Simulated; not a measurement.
Run report: PtSeS, geometry relaxation (part 2 of 2)

PtSeS (P3m1, 3 atoms in the cell); DFT PBE, scalar-relativistic, plane waves, PAW; cutoff 420 eV, 9×9×4 k-mesh, Gaussian smearing of 0.02 eV. The structure derives from a Materials Project entry. The run did not end well. It belongs to a series of runs on one base structure; here: biaxial strain in the a-b plane, c and atoms relaxed: -3.0 %.

Geometry of the input (Å; fractional positions):
```
3.5545  0.0000  0.0000
-1.7772  3.0783  0.0000
0.0000  0.0000  6.4051
Pt 0.3333  0.6667  0.0071
Se 0.0000  0.0000  0.7966
S  0.6667  0.3333  0.1963
```

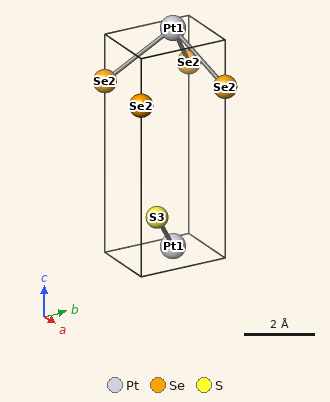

The geometry at step 2 of the log (ball-and-stick view of the cell of the calculation, seen slightly off an axis; atoms are numbered from 1 in the order of the input).

**What the program printed, continued**
```
SCF iter   1: F=—  HF=-18895.206267 eV  |F-HF|=—  |Δ(HF+E_count)|=         —  Δρ=4.65e-4  dr2=7.69e-5  ethr=2.97e-7  ⟨swp⟩=3.0  Hψ=5778  notcnv=0
preconditioner: auto → Resta (q_TF=auto, 2.482 Å⁻¹)  ε∞=6.0  [insulator: Δε(μ)=1.280 eV  Ē_g=9.256 eV  σ=0.020 eV  W_gap=1.00  n_scr=22 (ndim 8)  ℏωp=20.7 eV  f_vac=0.200  D(μ)=0.00/eV (n_scr^D=0)  ε∞_Penn≈6.0]
SCF iter   2: F=—  HF=-18895.206301 eV  |F-HF|=—  |Δ(HF+E_count)|=   3.42e-5  Δρ=2.45e-4  dr2=1.86e-5  ethr=1.92e-7  ⟨swp⟩=1.0  Hψ=1032  notcnv=0
SCF iter   3: F=—  HF=-18895.206302 eV  |F-HF|=—  |Δ(HF+E_count)|=   1.05e-6  Δρ=7.51e-5  dr2=4.95e-6  ethr=4.66e-8  ⟨swp⟩=2.7  Hψ=1630  notcnv=0
SCF iter   4: F=—  HF=-18895.206302 eV  |F-HF|=—  |Δ(HF+E_count)|=   1.42e-7  Δρ=1.97e-5  dr2=3.71e-7  ethr=1.24e-8  ⟨swp⟩=2.8  Hψ=1411  notcnv=0
SCF iter   5: F=-18895.206303 eV  HF=-18895.206303 eV  |F-HF|=3.98e-8  |Δ(HF+E_count)|=   3.35e-7  Δρ=5.00e-6  dr2=4.36e-8  ethr=1.42e-10  ⟨swp⟩=3.2  Hψ=4365  notcnv=0
SCF 4 converged in 5 iterations: F = -18895.206303 eV  dr2 = 4.36e-8
relax step   4: F+E_penalty+E_count = -18895.20630270 eV  Δ(F+E_penalty+E_count) = -1.680e-4 eV  max|allowed force component| = 2.161e-2 eV/Å  Δτ_max = 0.0056 Å  P = +3.231 GPa  Ω = 70.636 Å³  energy of the carried Pulay correction = -9.135e-5 eV  fix = [a, b, gamma]  reactions: a +4.830, b +4.830 GPa  (5 SCF iters, dr2 threshold 5.68e-8 eV, accepted)
Crystal: 3 atoms, lattice volume = 72.421 Å³
Basis set: ecut = 420 eV, 1385 PW (Γ), exchange–correlation on 48×48×90 points (8 copies of the dense FFT grid, shifted against one another)
iter 1 solved again at ethr=8.58e-6 eV; its pass at ethr=3.10e-3 eV (dr2=3.43e-3 eV) is discarded
SCF iter   1: F=—  HF=-18895.206898 eV  |F-HF|=—  |Δ(HF+E_count)|=         —  Δρ=2.92e-3  dr2=3.26e-3  ethr=8.58e-6  ⟨swp⟩=2.3  Hψ=6405  notcnv=0
preconditioner: auto → Resta (q_TF=auto, 2.471 Å⁻¹)  ε∞=5.9  [insulator: Δε(μ)=1.322 eV  Ē_g=9.246 eV  σ=0.020 eV  W_gap=1.00  n_scr=22 (ndim 8)  ℏωp=20.5 eV  f_vac=0.221  D(μ)=0.00/eV (n_scr^D=0)  ε∞_Penn≈5.9]
SCF iter   2: F=—  HF=-18895.206582 eV  |F-HF|=—  |Δ(HF+E_count)|=   3.16e-4  Δρ=1.55e-3  dr2=7.98e-4  ethr=8.16e-6  ⟨swp⟩=2.0  Hψ=1180  notcnv=0
SCF iter   3: F=—  HF=-18895.206650 eV  |F-HF|=—  |Δ(HF+E_count)|=   6.73e-5  Δρ=4.46e-4  dr2=1.97e-4  ethr=1.99e-6  ⟨swp⟩=2.8  Hψ=1845  notcnv=0
SCF iter   4: F=—  HF=-18895.206654 eV  |F-HF|=—  |Δ(HF+E_count)|=   4.12e-6  Δρ=1.31e-4  dr2=1.59e-5  ethr=4.94e-7  ⟨swp⟩=2.7  Hψ=1441  notcnv=0
SCF iter   5: F=—  HF=-18895.206696 eV  |F-HF|=—  |Δ(HF+E_count)|=   4.22e-5  Δρ=3.30e-5  dr2=2.55e-6  ethr=3.98e-8  ⟨swp⟩=2.0  Hψ=1464  notcnv=0
SCF iter   6: F=—  HF=-18895.206698 eV  |F-HF|=—  |Δ(HF+E_count)|=   1.94e-6  Δρ=3.28e-5  dr2=1.47e-6  ethr=6.37e-9  ⟨swp⟩=2.0  Hψ=1720  notcnv=0
SCF iter   7: F=—  HF=-18895.206698 eV  |F-HF|=—  |Δ(HF+E_count)|=   8.83e-8  Δρ=7.44e-6  dr2=5.72e-8  ethr=3.67e-9  ⟨swp⟩=2.7  Hψ=1663  notcnv=0
SCF iter   8: F=-18895.206698 eV  HF=-18895.206698 eV  |F-HF|=5.83e-9  |Δ(HF+E_count)|=   4.43e-8  Δρ=2.26e-6  dr2=5.60e-9  ethr=7.30e-11  ⟨swp⟩=5.9  Hψ=4624  notcnv=0
SCF 5 converged in 8 iterations: F = -18895.206698 eV  dr2 = 5.60e-9
relax step   5: F+E_penalty+E_count = -18895.20669799 eV  Δ(F+E_penalty+E_count) = -3.953e-4 eV  max|allowed force component| = 1.951e-2 eV/Å  Δτ_max = 0.0353 Å  P = +3.201 GPa  Ω = 72.421 Å³  energy of the carried Pulay correction = -3.809e-4 eV  fix = [a, b, gamma]  reactions: a +4.758, b +4.758 GPa  (8 SCF iters, dr2 threshold 2.92e-8 eV, accepted)
Crystal: 3 atoms, lattice volume = 72.816 Å³
Basis set: ecut = 420 eV, 1397 PW (Γ), exchange–correlation on 48×48×90 points (8 copies of the dense FFT grid, shifted against one another)
iter 1 solved again at ethr=5.43e-7 eV; its pass at ethr=3.10e-3 eV (dr2=2.17e-4 eV) is discarded
SCF iter   1: F=—  HF=-18895.206678 eV  |F-HF|=—  |Δ(HF+E_count)|=         —  Δρ=5.85e-4  dr2=1.45e-4  ethr=5.43e-7  ⟨swp⟩=3.0  Hψ=5844  notcnv=0
preconditioner: auto → Resta (q_TF=auto, 2.469 Å⁻¹)  ε∞=5.9  [insulator: Δε(μ)=1.327 eV  Ē_g=9.237 eV  σ=0.020 eV  W_gap=1.00  n_scr=22 (ndim 8)  ℏωp=20.4 eV  f_vac=0.224  D(μ)=0.00/eV (n_scr^D=0)  ε∞_Penn≈5.9]
SCF iter   2: F=—  HF=-18895.206666 eV  |F-HF|=—  |Δ(HF+E_count)|=   1.19e-5  Δρ=3.06e-4  dr2=3.01e-5  ethr=3.62e-7  ⟨swp⟩=1.0  Hψ=1032  notcnv=0
SCF iter   3: F=—  HF=-18895.206683 eV  |F-HF|=—  |Δ(HF+E_count)|=   1.68e-5  Δρ=9.95e-5  dr2=7.01e-6  ethr=7.53e-8  ⟨swp⟩=2.8  Hψ=1670  notcnv=0
SCF iter   4: F=—  HF=-18895.206684 eV  |F-HF|=—  |Δ(HF+E_count)|=   1.61e-6  Δρ=2.45e-5  dr2=5.78e-7  ethr=1.75e-8  ⟨swp⟩=2.3  Hψ=1390  notcnv=0
SCF iter   5: F=—  HF=-18895.206685 eV  |F-HF|=—  |Δ(HF+E_count)|=   5.10e-7  Δρ=6.53e-6  dr2=9.95e-8  ethr=1.44e-9  ⟨swp⟩=2.0  Hψ=1484  notcnv=0
SCF iter   6: F=—  HF=-18895.206685 eV  |F-HF|=—  |Δ(HF+E_count)|=   6.80e-8  Δρ=6.38e-6  dr2=5.85e-8  ethr=5.95e-11  ⟨swp⟩=5.9  Hψ=4604  notcnv=0
SCF iter   7: F=-18895.206685 eV  HF=-18895.206685 eV  |F-HF|=7.35e-10  |Δ(HF+E_count)|=   5.16e-9  Δρ=1.49e-6  dr2=2.49e-9  ethr=5.95e-11  ⟨swp⟩=3.0  Hψ=4435  notcnv=0
SCF 6 converged in 7 iterations: F = -18895.206685 eV  dr2 = 2.49e-9
relax step   6: F+E_penalty+E_count = -18895.20668501 eV  Δ(F+E_penalty+E_count) = +1.298e-5 eV  max|allowed force component| = 9.850e-3 eV/Å  Δτ_max = 0.0064 Å  P = +3.130 GPa  Ω = 72.816 Å³  energy of the carried Pulay correction = -4.441e-4 eV  fix = [a, b, gamma]  reactions: a +4.682, b +4.682 GPa  (7 SCF iters, dr2 threshold 2.38e-8 eV, accepted)
Crystal: 3 atoms, lattice volume = 72.988 Å³
Basis set: ecut = 420 eV, 1409 PW (Γ), exchange–correlation on 48×48×90 points (8 copies of the dense FFT grid, shifted against one another)
iter 1 solved again at ethr=1.08e-7 eV; its pass at ethr=3.10e-3 eV (dr2=4.30e-5 eV) is discarded
SCF iter   1: F=—  HF=-18895.206652 eV  |F-HF|=—  |Δ(HF+E_count)|=         —  Δρ=2.58e-4  dr2=2.83e-5  ethr=1.08e-7  ⟨swp⟩=3.0  Hψ=5854  notcnv=0
preconditioner: auto → Resta (q_TF=auto, 2.468 Å⁻¹)  ε∞=5.9  [insulator: Δε(μ)=1.329 eV  Ē_g=9.234 eV  σ=0.020 eV  W_gap=1.00  n_scr=22 (ndim 8)  ℏωp=20.4 eV  f_vac=0.224  D(μ)=0.00/eV (n_scr^D=0)  ε∞_Penn≈5.9]
Step cancelled. What follows is not a result of the run: it is the report of the last solve that finished, which converged after 7 SCF iterations.
Free energy (F): -18895.206685 eV
Harris-Foulkes:  -18895.206685 eV  (|F-HF|=7.35e-10)
Internal energy: -18895.206685 eV  (E = F + TS)
E sigma→0 (E₀):  -18895.206685 eV
Fermi energy:    8.483021 eV
--- Per-component energies (eV) ---
  E_band       = -783.719847
  E_kinetic    = 862.512687
  E_local      = -7190.711687  (includes V_loc(G=0)·N_el)
  E_nonlocal   = -367.948652
  E_hartree    = 3238.007122
  E_xc         = -463.149772
  E_vxc        = -488.508269  (∫ρ·V_xc dr)
  E_paw        = -11965.681876  (= ΣΔE_a)
  E_vpaw       = -75.081499  (= ΣTr[D̂ρ^β])
  E_aug_tail   = -0.000331  (compensation charges beyond the density's cutoff)
  E_ewald      = -3008.234178
  E_smearing   = -0.000000  (= −TS)
  E_closure    = -0.000000  (closes the sum)
  Σ components = -18895.206685   (vs F -18895.206685, Δ=0.00e0)
--- Forces (eV/Å), atoms counted from 1 ---
  atom   1  Pt     0.00000000     0.00000000     0.00984888
  atom   2  Se    -0.00000000    -0.00000000    -0.00789880
  atom   3  S      0.00000000     0.00000000    -0.00195255
  max |Σ_I F_I| component: 2.47e-6 eV/Å
--- Stress (GPa, compression-positive) ---
        4.656497       0.000000       0.000000
        0.000000       4.656497       0.000000
        0.000000       0.000000       0.000032
  P = ⅓ Tr σ = 3.1043 GPa (31.043 kbar)
--- Band table (eV; the first three rows and the last of 43) ---
  k-point 0: bands = ["-90.8166", "-45.0245", "-45.0190", "-45.0190", "-39.6477", "-39.6477", "-39.6187", "-39.6187", "-39.6072", "-6.4670", "-4.5020", "2.1581", "2.4398", "2.4398", "4.7827", "4.7827", "6.2424", "7.3595", "7.7352", "7.7352", "10.8245", "10.8245", "12.7190", "13.6414"]
  k-point 1: bands = ["-90.8166", "-45.0245", "-45.0190", "-45.0190", "-39.6477", "-39.6477", "-39.6187", "-39.6187", "-39.6072", "-6.4525", "-4.5363", "2.2776", "2.4403", "2.4403", "4.7824", "4.7824", "6.2446", "7.0560", "7.7267", "7.7267", "10.8464", "10.8464", "13.2380", "13.7806"]
  k-point 2: bands = ["-90.8166", "-45.0245", "-45.0190", "-45.0190", "-39.6477", "-39.6477", "-39.6187", "-39.6187", "-39.6072", "-6.4377", "-4.5707", "2.4055", "2.4408", "2.4408", "4.7820", "4.7820", "6.2489", "6.7657", "7.7182", "7.7182", "10.8685", "10.8685", "13.5574", "14.5166"]
  k-point 42: bands = ["-90.8161", "-45.0337", "-45.0326", "-45.0222", "-39.6473", "-39.6468", "-39.6190", "-39.6183", "-39.6064", "-4.6955", "-4.4268", "2.3486", "2.5019", "2.6009", "4.0519", "4.2739", "4.9825", "5.4249", "6.7214", "6.9327", "9.5387", "10.0827", "14.3924", "15.5317"]
End of that report.
Error: SIGTERM received: cancelled by the caller after 1 completed SCF iterations
```

**Trajectory as extended XYZ (Å, eV, eV/Å), 6 frames, from step=1 to step=6**
```
3
Lattice="3.5545 0.0000 0.0000 -1.7772 3.0783 0.0000 0.0000 0.0000 6.4051" Properties=species:S:1:pos:R:3:forces:R:3 step=1 energy=-18895.17179 pressure_GPa=6.85
Pt    0.0000    2.0522    0.0455    0.0000   0.0000   0.0879
Se    0.0000    0.0000    5.1024    0.0000   0.0000  -0.7154
S     1.7772    1.0261    1.2572    0.0000   0.0000   0.6274
3
Lattice="3.5545 0.0000 0.0000 -1.7772 3.0783 0.0000 0.0000 0.0000 6.4269" Properties=species:S:1:pos:R:3:forces:R:3 step=2 energy=-18895.19862 pressure_GPa=1.79
Pt    0.0000    2.0522    0.0534    0.0000   0.0000  -0.1247
Se    0.0000    0.0000    5.0446    0.0000   0.0000   0.3527
S     1.7772    1.0261    1.3289    0.0000   0.0000  -0.2281
3
Lattice="3.5545 0.0000 0.0000 -1.7772 3.0783 0.0000 0.0000 0.0000 6.4304" Properties=species:S:1:pos:R:3:forces:R:3 step=3 energy=-18895.20614 pressure_GPa=3.24
Pt    0.0000    2.0522    0.0494    0.0000   0.0000  -0.0301
Se    0.0000    0.0000    5.0730    0.0000   0.0000   0.0286
S     1.7772    1.0261    1.3079    0.0000   0.0000   0.0016
3
Lattice="3.5545 0.0000 0.0000 -1.7772 3.0783 0.0000 0.0000 0.0000 6.4557" Properties=species:S:1:pos:R:3:forces:R:3 step=4 energy=-18895.20630 pressure_GPa=3.23
Pt    0.0000    2.0522    0.0491    0.0000   0.0000  -0.0204
Se    0.0000    0.0000    5.0986    0.0000   0.0000   0.0216
S     1.7772    1.0261    1.3080    0.0000   0.0000  -0.0012
3
Lattice="3.5545 0.0000 0.0000 -1.7772 3.0783 0.0000 0.0000 0.0000 6.6189" Properties=species:S:1:pos:R:3:forces:R:3 step=5 energy=-18895.20670 pressure_GPa=3.20
Pt    0.0000    2.0522    0.0476    0.0000   0.0000   0.0176
Se    0.0000    0.0000    5.2640    0.0000   0.0000  -0.0195
S     1.7772    1.0261    1.3072    0.0000   0.0000   0.0019
3
Lattice="3.5545 0.0000 0.0000 -1.7772 3.0783 0.0000 0.0000 0.0000 6.6550" Properties=species:S:1:pos:R:3:forces:R:3 step=6 energy=-18895.20669 pressure_GPa=3.13
Pt    0.0000    2.0522    0.0479    0.0000   0.0000   0.0098
Se    0.0000    0.0000    5.2993    0.0000   0.0000  -0.0079
S     1.7772    1.0261    1.3077    0.0000   0.0000  -0.0020
```

**Outcome**

```tsv
quantity	value
outcome	stopped at the time limit
space group (tolerance 0.01 Å)	P3m1 (156)
final cell	a = 3.554 Å, b = 3.554 Å, c = 6.655 Å, α = 90.00°, β = 90.00°, γ = 120.00°
hardware	1 thread of an Arm (aarch64) CPU, shared host
wall time	97 s
peak memory	0.51 GiB
```

The run was cut off by its time limit, so the output is incomplete.
